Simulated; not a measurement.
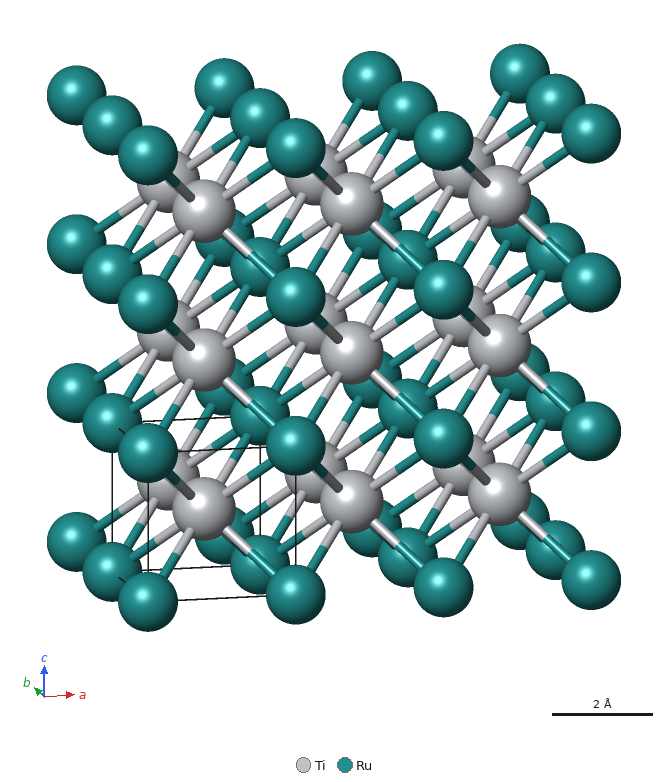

Fig. 1: The structure as given in the input (ball-and-stick view of the cell of the calculation, repeated 3 × 2 × 3, seen slightly off an axis). Near neighbours in the crystal (not all of them lie inside the picture): Ti has 8 Ru at 2.64 Å; Ru has 8 Ti at 2.64 Å.

## Run report: TiRu, geometry relaxation

System: TiRu (Pm-3m, 2 atoms in the cell).
Method: DFT PBEsol, scalar-relativistic, plane waves, PAW, no spin polarisation.

The structure derives from an entry of the Crystallography Open Database.

**The program's output**
```
Engine: dft, aarch64-unknown-linux-gnu
Pseudopotentials: kind: paw
Pseudopotential: Ti, paw, valence charge 12, recommended cutoff 420 eV (normal), Ti.paw
Pseudopotential: Ru, paw, valence charge 16, recommended cutoff 420 eV (normal), Ru.paw
Functional definition: PBEsol
  exchange = pbesol_x
  correlation = pbesol_c
Crystal: 2 atoms, lattice volume = 28.260 Å³
Basis set: ecut = 420 eV, 515 PW (Γ), exchange–correlation on 48×48×48 points (8 copies of the dense FFT grid, shifted against one another)
Bands: 18, of which v1, the nominal top of the filled ones, is band 14 counted from 1 (13 counted from 0)
Symmetry: 48 space group operations
Space group: Pm-3m (ITA 221), of the structure as read, at distance tolerance 3.0e-5 Å
k-points: 165 of 4096
Non-local potential: Ti, projectors of the file, l = 0: 3, l = 1: 2, l = 2: 3, l = 3: 1
Non-local potential: Ru, projectors of the file, l = 0: 3, l = 1: 2, l = 2: 2, l = 3: 1
PAW form: soft (Blöchl's): semilocal exchange-correlation on the pseudo side does not see the compensation charge
PAW frozen core: Ti, regenerated for the run's functional, and the local potential with it (the file was generated under x = pbe(κ = 0.804, μ = 0.2195149727645171), c = pbe(β = 0.06672455060314922))
PAW frozen core: Ru, regenerated for the run's functional, and the local potential with it (the file was generated under x = pbe(κ = 0.804, μ = 0.2195149727645171), c = pbe(β = 0.06672455060314922))
PAW one-centre angular grid: Ti, 590 points (default); XC on 64 Gauss nodes
PAW one-centre angular grid: Ru, 590 points (default); XC on 64 Gauss nodes
Initial density: superposition of atomic densities (neutral atoms: chi_scale 0, normalization atom), corrected by the library's trained network
Initial wavefunctions: pseudopotential atomic-orbital guess
Functional: x = pbesol(κ = 0.804, μ = 0.12345679012345678), c = pbesol(β = 0.046)
SCF iter   1: F=—  HF=-8291.938169 eV  |F-HF|=—  |Δ(HF+E_count)|=         —  Δρ=9.44e-3  dr2=3.32e-2  ethr=1.77e-3  ⟨swp⟩=4.8  Hψ=11963  notcnv=0
preconditioner: auto → none  [metal: Δε(μ)=0.015 eV  Ē_g=4.561 eV  σ=0.150 eV  W_gap=0.02  n_scr=6 (ndim 8)  ℏωp=24.2 eV  f_vac=0.000  D(μ)=0.58/eV (n_scr^D=0)  sad-step TF]
SCF iter   2: F=—  HF=-8291.934216 eV  |F-HF|=—  |Δ(HF+E_count)|=   3.95e-3  Δρ=5.43e-3  dr2=1.36e-2  ethr=1.19e-4  ⟨swp⟩=1.2  Hψ=4322  notcnv=0
SCF iter   3: F=—  HF=-8291.932567 eV  |F-HF|=—  |Δ(HF+E_count)|=   1.65e-3  Δρ=9.52e-4  dr2=4.38e-4  ethr=4.85e-5  ⟨swp⟩=2.0  Hψ=3257  notcnv=0
SCF iter   4: F=—  HF=-8291.932529 eV  |F-HF|=—  |Δ(HF+E_count)|=   3.79e-5  Δρ=1.13e-4  dr2=2.33e-6  ethr=1.57e-6  ⟨swp⟩=2.0  Hψ=4458  notcnv=0
SCF iter   5: F=—  HF=-8291.932541 eV  |F-HF|=—  |Δ(HF+E_count)|=   1.27e-5  Δρ=9.43e-6  dr2=3.08e-8  ethr=8.32e-9  ⟨swp⟩=2.0  Hψ=5277  notcnv=0
SCF iter   6: F=-8291.932541 eV  HF=-8291.932541 eV  |F-HF|=3.42e-10  |Δ(HF+E_count)|=   1.15e-9  Δρ=1.05e-6  dr2=3.79e-10  ethr=1.10e-10  ⟨swp⟩=2.1  Hψ=9221  notcnv=0
the search or the solves at the SCF's close seem to have found levels that the self-consistency loop had missed (the run counts 2). By its estimate they hold 9.09e-9 electrons. The energies and the density leave them out; if the run goes on with those levels, later outputs use occupations computed again with them
SCF 1 converged in 6 iterations: F = -8291.932541 eV  dr2 = 3.79e-10
  greatest PAW one-centre occupation: 0.999 electrons in one spin orbital (limit 2), on the Ti atom at site 0 (counted from 0), in its partial waves of l = 0
relax step   1: F+E_penalty+E_count = -8291.93254129 eV  Δ(F+E_penalty+E_count) = +0.000e0 eV  max|allowed force component| = 8.677e-30 eV/Å  Δτ_max = 0.0000 Å  P = +0.034 GPa  Ω = 28.260 Å³  (6 SCF iters, dr2 threshold 1.00e-7 eV, accepted)
Crystal: 2 atoms, lattice volume = 28.268 Å³
Initial density: handed on by an earlier stage of this run
Initial wavefunctions: those handed on with the density
iter 1 solved again at ethr=1.19e-8 eV; its pass at ethr=3.10e-3 eV (dr2=3.32e-6 eV) is discarded
SCF iter   1: F=—  HF=-8291.932527 eV  |F-HF|=—  |Δ(HF+E_count)|=         —  Δρ=8.18e-5  dr2=3.25e-6  ethr=1.19e-8  ⟨swp⟩=2.0  Hψ=13761  notcnv=0
preconditioner: auto → none  [metal: Δε(μ)=0.029 eV  Ē_g=4.553 eV  σ=0.150 eV  W_gap=0.05  n_scr=6 (ndim 8)  ℏωp=24.2 eV  f_vac=0.000  D(μ)=0.59/eV (n_scr^D=0)]
SCF iter   2: F=—  HF=-8291.932540 eV  |F-HF|=—  |Δ(HF+E_count)|=   1.26e-5  Δρ=2.79e-5  dr2=3.64e-7  ethr=1.16e-8  ⟨swp⟩=1.4  Hψ=3033  notcnv=0
SCF iter   3: F=—  HF=-8291.932540 eV  |F-HF|=—  |Δ(HF+E_count)|=   2.95e-7  Δρ=6.21e-6  dr2=1.79e-8  ethr=1.30e-9  ⟨swp⟩=1.9  Hψ=3197  notcnv=0
iter 4 did not close the SCF: its close was put off for the readings that it lacked (scf_convergence_deferred on its scf_iter line)
SCF iter   4: F=-8291.932540 eV  HF=-8291.932540 eV  |F-HF|=1.82e-12  |Δ(HF+E_count)|=   1.63e-9  Δρ=9.78e-7  dr2=1.01e-10  ethr=6.40e-11  ⟨swp⟩=2.0  Hψ=3403  notcnv=0
iter 5 did not close the SCF: its close was put off for the readings that it lacked (scf_convergence_deferred on its scf_iter line)
SCF iter   5: F=-8291.932540 eV  HF=-8291.932540 eV  |F-HF|=1.82e-12  |Δ(HF+E_count)|=  1.64e-11  Δρ=1.16e-7  dr2=2.37e-12  ethr=1.00e-12  ⟨swp⟩=2.0  Hψ=3483  notcnv=0
SCF iter   6: F=-8291.932540 eV  HF=-8291.932540 eV  |F-HF|=0.00e0  |Δ(HF+E_count)|=  1.82e-12  Δρ=4.13e-8  dr2=6.17e-13  ethr=1.00e-12  ⟨swp⟩=1.4  Hψ=6844  notcnv=0
SCF 2 converged in 6 iterations: F = -8291.932540 eV  dr2 = 6.17e-13
relax step   2: F+E_penalty+E_count = -8291.93253990 eV  Δ(F+E_penalty+E_count) = +1.392e-6 eV  max|allowed force component| = 1.597e-29 eV/Å  Δτ_max = 0.0000 Å  P = -0.025 GPa  Ω = 28.268 Å³  energy of the carried Pulay correction = -1.583e-6 eV  (6 SCF iters, dr2 threshold 2.81e-9 eV, accepted)
Crystal: 2 atoms, lattice volume = 28.265 Å³
iter 1 solved again at ethr=2.12e-9 eV; its pass at ethr=3.10e-3 eV (dr2=5.94e-7 eV) is discarded
SCF iter   1: F=—  HF=-8291.932530 eV  |F-HF|=—  |Δ(HF+E_count)|=         —  Δρ=3.46e-5  dr2=5.82e-7  ethr=2.12e-9  ⟨swp⟩=2.0  Hψ=13779  notcnv=0
preconditioner: auto → none  [metal: Δε(μ)=0.028 eV  Ē_g=4.553 eV  σ=0.150 eV  W_gap=0.05  n_scr=6 (ndim 8)  ℏωp=24.2 eV  f_vac=0.000  D(μ)=0.59/eV (n_scr^D=0)]
SCF iter   2: F=—  HF=-8291.932541 eV  |F-HF|=—  |Δ(HF+E_count)|=   1.12e-5  Δρ=1.17e-5  dr2=6.46e-8  ethr=2.08e-9  ⟨swp⟩=1.3  Hψ=3031  notcnv=0
SCF iter   3: F=—  HF=-8291.932541 eV  |F-HF|=—  |Δ(HF+E_count)|=   6.37e-9  Δρ=2.60e-6  dr2=3.14e-9  ethr=2.31e-10  ⟨swp⟩=1.9  Hψ=3178  notcnv=0
iter 4 did not close the SCF: its close was put off for the readings that it lacked (scf_convergence_deferred on its scf_iter line)
SCF iter   4: F=-8291.932541 eV  HF=-8291.932541 eV  |F-HF|=0.00e0  |Δ(HF+E_count)|=  2.80e-10  Δρ=4.06e-7  dr2=1.80e-11  ethr=1.12e-11  ⟨swp⟩=2.0  Hψ=3380  notcnv=0
iter 5 did not close the SCF: its close was put off for the readings that it lacked (scf_convergence_deferred on its scf_iter line)
SCF iter   5: F=-8291.932541 eV  HF=-8291.932541 eV  |F-HF|=1.82e-12  |Δ(HF+E_count)|=  3.64e-12  Δρ=4.76e-8  dr2=3.44e-13  ethr=1.00e-12  ⟨swp⟩=1.0  Hψ=2970  notcnv=0
iter 6 did not close the SCF: its close was put off for the readings that it lacked (scf_convergence_deferred on its scf_iter line)
SCF iter   6: F=-8291.932541 eV  HF=-8291.932541 eV  |F-HF|=0.00e0  |Δ(HF+E_count)|=  1.82e-12  Δρ=1.42e-8  dr2=6.36e-14  ethr=1.00e-12  ⟨swp⟩=1.0  Hψ=2970  notcnv=0
iter 7 did not close the SCF: its close was put off for the readings that it lacked (scf_convergence_deferred on its scf_iter line)
SCF iter   7: F=-8291.932541 eV  HF=-8291.932541 eV  |F-HF|=1.82e-12  |Δ(HF+E_count)|=  1.82e-12  Δρ=3.43e-9  dr2=2.39e-15  ethr=1.00e-12  ⟨swp⟩=1.0  Hψ=2970  notcnv=0
SCF iter   8: F=-8291.932541 eV  HF=-8291.932541 eV  |F-HF|=3.64e-12  |Δ(HF+E_count)|=    0.00e0  Δρ=7.88e-10  dr2=4.78e-17  ethr=1.00e-12  ⟨swp⟩=2.0  Hψ=6761  notcnv=0
SCF 3 converged in 8 iterations: F = -8291.932541 eV  dr2 = 4.78e-17
relax step   3: F+E_penalty+E_count = -8291.93254081 eV  Δ(F+E_penalty+E_count) = -9.107e-7 eV  max|allowed force component| = 1.446e-30 eV/Å  Δτ_max = 0.0000 Å  P = -0.000 GPa  Ω = 28.265 Å³  energy of the carried Pulay correction = -9.077e-7 eV  (8 SCF iters, dr2 threshold 1.55e-9 eV, accepted)
Initial wavefunctions: pseudopotential atomic-orbital guess (no wavefunctions were taken with the density)
iter 1 solved again at ethr=3.91e-9 eV; its pass at ethr=3.10e-3 eV (dr2=1.09e-6 eV) is discarded
SCF iter   1: F=—  HF=-8291.932530 eV  |F-HF|=—  |Δ(HF+E_count)|=         —  Δρ=3.70e-7  dr2=2.79e-11  ethr=3.91e-9  ⟨swp⟩=3.0  Hψ=21516  notcnv=0
SCF iter   2: F=—  HF=-8291.932541 eV  |F-HF|=—  |Δ(HF+E_count)|=   1.12e-5  Δρ=1.90e-7  dr2=8.40e-12  ethr=9.98e-14 (applied; sched 1.00e-12)  ⟨swp⟩=3.0  Hψ=7999  notcnv=0
SCF iter   3: F=—  HF=-8291.932541 eV  |F-HF|=—  |Δ(HF+E_count)|=    0.00e0  Δρ=1.24e-7  dr2=3.23e-12  ethr=3.00e-14 (applied; sched 1.00e-12)  ⟨swp⟩=1.0  Hψ=2970  notcnv=0
SCF iter   4: F=—  HF=-8291.932541 eV  |F-HF|=—  |Δ(HF+E_count)|=    0.00e0  Δρ=9.00e-8  dr2=1.69e-12  ethr=1.15e-14 (applied; sched 1.00e-12)  ⟨swp⟩=1.0  Hψ=2970  notcnv=0
SCF iter   5: F=—  HF=-8291.932541 eV  |F-HF|=—  |Δ(HF+E_count)|=    0.00e0  Δρ=6.81e-8  dr2=9.45e-13  ethr=6.03e-15 (applied; sched 1.00e-12)  ⟨swp⟩=1.0  Hψ=2970  notcnv=0
iter 6 did not close the SCF: its close was put off for the readings that it lacked (scf_convergence_deferred on its scf_iter line)
SCF iter   6: F=-8291.932541 eV  HF=-8291.932541 eV  |F-HF|=1.82e-12  |Δ(HF+E_count)|=  1.82e-12  Δρ=4.29e-8  dr2=3.67e-13  ethr=3.38e-15 (applied; sched 1.00e-12)  ⟨swp⟩=1.0  Hψ=2970  notcnv=0
iter 7 did not close the SCF: its close was put off for the readings that it lacked (scf_convergence_deferred on its scf_iter line)
SCF iter   7: F=-8291.932541 eV  HF=-8291.932541 eV  |F-HF|=1.82e-12  |Δ(HF+E_count)|=  1.82e-12  Δρ=1.91e-8  dr2=6.85e-14  ethr=2.86e-15 (applied; sched 1.00e-12)  ⟨swp⟩=1.0  Hψ=2970  notcnv=0
iter 8 did not close the SCF: its close was put off for the readings that it lacked (scf_convergence_deferred on its scf_iter line)
SCF iter   8: F=-8291.932541 eV  HF=-8291.932541 eV  |F-HF|=0.00e0  |Δ(HF+E_count)|=  1.82e-12  Δρ=9.07e-9  dr2=1.47e-14  ethr=2.86e-15 (applied; sched 1.00e-12)  ⟨swp⟩=1.0  Hψ=2970  notcnv=0
iter 9 did not close the SCF: its close was put off for the readings that it lacked (scf_convergence_deferred on its scf_iter line)
SCF iter   9: F=-8291.932541 eV  HF=-8291.932541 eV  |F-HF|=0.00e0  |Δ(HF+E_count)|=  1.82e-12  Δρ=3.93e-9  dr2=2.40e-15  ethr=2.86e-15 (applied; sched 1.00e-12)  ⟨swp⟩=1.0  Hψ=2970  notcnv=0
SCF iter  10: F=-8291.932541 eV  HF=-8291.932541 eV  |F-HF|=1.82e-12  |Δ(HF+E_count)|=  1.82e-12  Δρ=2.68e-10  dr2=1.43e-17  ethr=1.00e-12  ⟨swp⟩=1.5  Hψ=6710  notcnv=0
SCF 4 converged in 10 iterations: F = -8291.932541 eV  dr2 = 1.43e-17
relax step   4: F+E_penalty+E_count = -8291.93254081 eV  Δ(F+E_penalty+E_count) = -1.819e-12 eV  max|allowed force component| = 3.681e-30 eV/Å  Δτ_max = 0.0000 Å  P = +0.000 GPa  Ω = 28.265 Å³  stress off target by 7.20e-5 GPa  SCF on the basis re-selected at this cell (its energy is not comparable with the rows above)  (10 SCF iters)
```

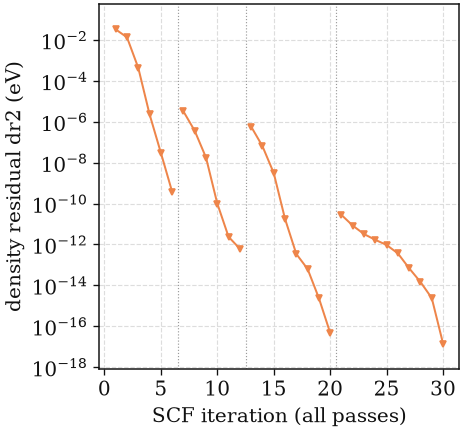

Fig. 2: Convergence of the self-consistent field: density residual dr2 against the SCF iteration. The dotted lines part the SCF passes of the relaxation: geometry steps, rejected trials and re-solves on a re-selected basis. The passes take 6, 6, 8 and 10 iterations.

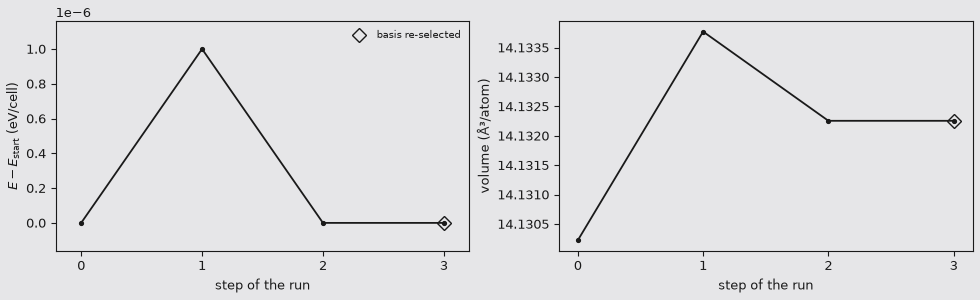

Fig. 3: Progress of the relaxation, step by step (the first geometry is step 0 here and step 1 in the log). After 2 geometry steps the energy has risen by next to nothing (0.0 meV per cell of the calculation). All forces vanish by symmetry, so only the cell relaxes. The pressure goes from 0.03 to 0.00 GPa. No atom moves by more than 0.005 Å. The cell stays as it was. The space group stays Pm-3m (No. 221). A last SCF at the same geometry on a re-selected plane-wave basis shifts the energy by next to nothing (0.0 meV per cell of the calculation).

```
basis re-selected at this cell: Δ(F+E_penalty+E_count) = -1.819e-12 eV, ΔP = +0.000 GPa vs the last step (what re-selecting the basis moved, of the pressure what is left beyond the Pulay correction that the steps carried, after the strain that the cell walked since its last selection, with what the two solves' SCF thresholds leave and, on support functions, any second-order correction that the steps lacked; it is no measure of the basis error at this ecutwfc). This SCF's stress stands 7.20e-5 GPa from its target on what of the cell is left free (relax.cell.stress_tol is 1.00e-2 GPa) and its largest allowed force component is 3.68e-30 eV/Å (relax.f_tol is 1.00e-3 eV/Å): within both
SCF converged after 10 iterations
Free energy (F): -8291.932541 eV
Harris-Foulkes:  -8291.932541 eV  (|F-HF|=1.82e-12)
Internal energy: -8291.885551 eV  (E = F + TS)
E sigma→0 (E₀):  -8291.909046 eV
Entropy (-TS):   -0.046990 eV (-23.495 meV/atom)
Fermi energy:    19.640392 eV
--- Per-component energies (eV) ---
  E_band       = -199.325541
  E_kinetic    = 790.132214
  E_local      = -2043.214172  (includes V_loc(G=0)·N_el)
  E_nonlocal   = 352.756753
  E_hartree    = 728.160775
  E_xc         = -288.031481
  E_vxc        = -362.650336  (∫ρ·V_xc dr)
  E_paw        = -4421.727673  (= ΣΔE_a)
  E_vpaw       = -392.671485  (= ΣTr[D̂ρ^β])
  E_aug_tail   = -0.000065  (compensation charges beyond the density's cutoff)
  E_ewald      = -3410.354582
  E_core_change = 0.392680  (= ΣΔE_core)
  E_smearing   = -0.046990  (= −TS)
  E_closure    = -0.000000  (closes the sum)
  Σ components = -8291.932541   (vs F -8291.932541, Δ=0.00e0)
--- Forces (eV/Å), atoms counted from 1 ---
  atom   1  Ti    -0.00000000    -0.00000000     0.00000000
  atom   2  Ru     0.00000000    -0.00000000     0.00000000
  max |Σ_I F_I| component: 7.36e-30 eV/Å
--- Stress (GPa, compression-positive) ---
        0.000072       0.000000       0.000000
        0.000000       0.000072       0.000000
        0.000000       0.000000       0.000072
  P = ⅓ Tr σ = 0.0001 GPa (0.001 kbar)
--- Band table (eV; the first three rows and the last of 165) ---
  k-point 0: bands = ["-52.9900", "-37.1946", "-22.9623", "-22.9623", "-22.9623", "-13.4293", "-13.4293", "-13.4293", "12.3157", "14.5250", "14.5250", "18.1082", "18.1082", "18.1082", "21.1920", "21.1920", "22.9982", "22.9982"]
  k-point 1: bands = ["-52.9895", "-37.1939", "-22.9680", "-22.9615", "-22.9615", "-13.4400", "-13.4295", "-13.4295", "12.3991", "14.5647", "14.5876", "18.0946", "18.0946", "18.1356", "21.1141", "21.2200", "22.8427", "22.8427"]
  k-point 2: bands = ["-52.9881", "-37.1920", "-22.9840", "-22.9590", "-22.9590", "-13.4705", "-13.4300", "-13.4300", "12.6438", "14.6824", "14.7692", "18.0575", "18.0575", "18.2162", "20.8887", "21.2999", "22.4459", "22.4459"]
  k-point 164: bands = ["-52.9528", "-37.1233", "-23.0872", "-23.0872", "-23.0872", "-13.6554", "-13.6554", "-13.6554", "16.1122", "16.1122", "16.1122", "18.1600", "18.1600", "18.1600", "20.2260", "20.2260", "22.6437", "22.6437"]
--- Relaxed structure (3 steps of the walk, 3 accepted, 1 SCFs on fresh bases) ---
  F+E_penalty+E_count = -8291.93254081 eV   max|allowed force component| = 3.681e-30 eV/Å   (the final SCF, on the basis selected at the relaxed cell)
  cell:  # Å, volume = 28.2645 Å³
    - [3.0461212460369786, -3.209883240645393e-35, 0.0]
    - [-3.209883240645393e-35, 3.0461212460369786, 1.2538606408771066e-37]
    - [0.0, 1.2538606408771066e-37, 3.0461212460369786]
  atoms:
    - { symbol: Ti, position: [0.5, 0.5, 0.5] }
    - { symbol: Ru, position: [-8.039944866700308e-41, 4.502368151641192e-39, -5.990224428128618e-49] }
```

**Trajectory as extended XYZ (Å, eV, eV/Å), 4 frames, from step=1 to step=4**
```
2
Lattice="3.0460 0.0000 0.0000 0.0000 3.0460 0.0000 0.0000 0.0000 3.0460" Properties=species:S:1:pos:R:3:forces:R:3 step=1 energy=-8291.93254 pressure_GPa=0.03
Ti    1.5230    1.5230    1.5230    0.0000   0.0000   0.0000
Ru    0.0000    0.0000    0.0000    0.0000   0.0000   0.0000
2
Lattice="3.0462 0.0000 0.0000 0.0000 3.0462 0.0000 0.0000 0.0000 3.0462" Properties=species:S:1:pos:R:3:forces:R:3 step=2 energy=-8291.93254 pressure_GPa=-0.02
Ti    1.5231    1.5231    1.5231    0.0000   0.0000   0.0000
Ru    0.0000    0.0000    0.0000    0.0000   0.0000   0.0000
2
Lattice="3.0461 0.0000 0.0000 0.0000 3.0461 0.0000 0.0000 0.0000 3.0461" Properties=species:S:1:pos:R:3:forces:R:3 step=3 energy=-8291.93254 pressure_GPa=-0.00
Ti    1.5231    1.5231    1.5231    0.0000   0.0000   0.0000
Ru    0.0000    0.0000    0.0000    0.0000   0.0000   0.0000
2
Lattice="3.0461 0.0000 0.0000 0.0000 3.0461 0.0000 0.0000 0.0000 3.0461" Properties=species:S:1:pos:R:3:forces:R:3 step=4 energy=-8291.93254 pressure_GPa=0.00
Ti    1.5231    1.5231    1.5231    0.0000   0.0000   0.0000
Ru    0.0000    0.0000    0.0000    0.0000   0.0000   0.0000
```

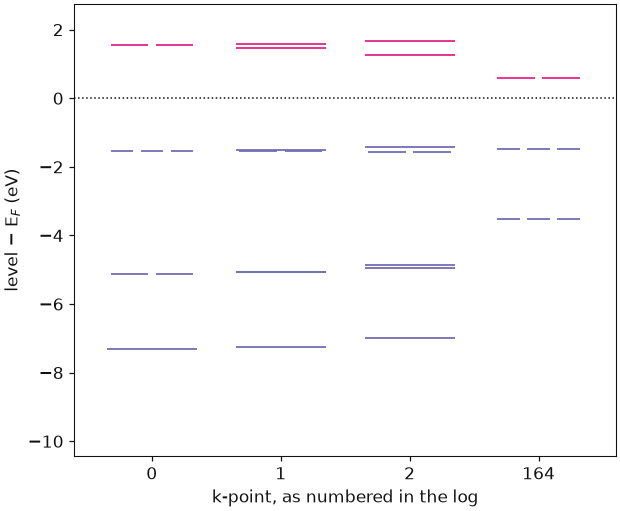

Fig. 4: Kohn–Sham levels near the Fermi level (dotted) at the few k-points that the log prints; levels within 0.02 eV of each other stand side by side. The system is metallic on the full mesh.

The run was set up as follows.

**Input**
```yaml
crystal:
  lattice:
    - [3.0459749836, 0.0, 0.0]
    - [0.0, 3.0459749836, 0.0]
    - [0.0, 0.0, 3.0459749836]
  atoms:
    - { symbol: Ti, position: [0.5, 0.5, 0.5] }
    - { symbol: Ru, position: [0.0, 0.0, 0.0] }
basis:
  ecutwfc: 420
kpoints:
  mp_grid: { grid: [16, 16, 16] }
hamiltonian:
  xc: pbesol
scf:
  occupations: { method: fermi_dirac, width: 0.15 }
output:
  forces: true
  stress: true
  eigenvalues: true
relax:
  adjacent_minimum: "off"
  f_tol: 0.001
  max_steps: 60
  cell: { stress_tol: 0.01 }
```

Run as:
```bash
dft run input.yaml --threads 1 --pin off --max-ram 2560MiB --backend cpu --events-out ev --progress --plain --runs-dir out
```

**Summary**

| quantity | value |
| --- | --- |
| outcome | converged |
| space group (tolerance 0.01 Å) | Pm-3m (221) |
| electrons treated | 28 |
| free energy | −8291.9325 eV |
| Fermi energy | 19.640 eV |
| gap on the k-point mesh | none (metallic) |
| pressure | 0.00 GPa |
| final volume | 28.26 Å³ |
| largest force (length of the vector) at the end | under 0.001 eV/Å |
| final cell | a = 3.046 Å, b = 3.046 Å, c = 3.046 Å, α = 90.00°, β = 90.00°, γ = 90.00° |
| hardware | 1 thread of Arm Neoverse V1, 24 GiB of memory available, shared host |
| wall time | 22 s |
| peak memory | 0.38 GiB |

**Remarks**

Results for this metal are sensitive to the k-point mesh.
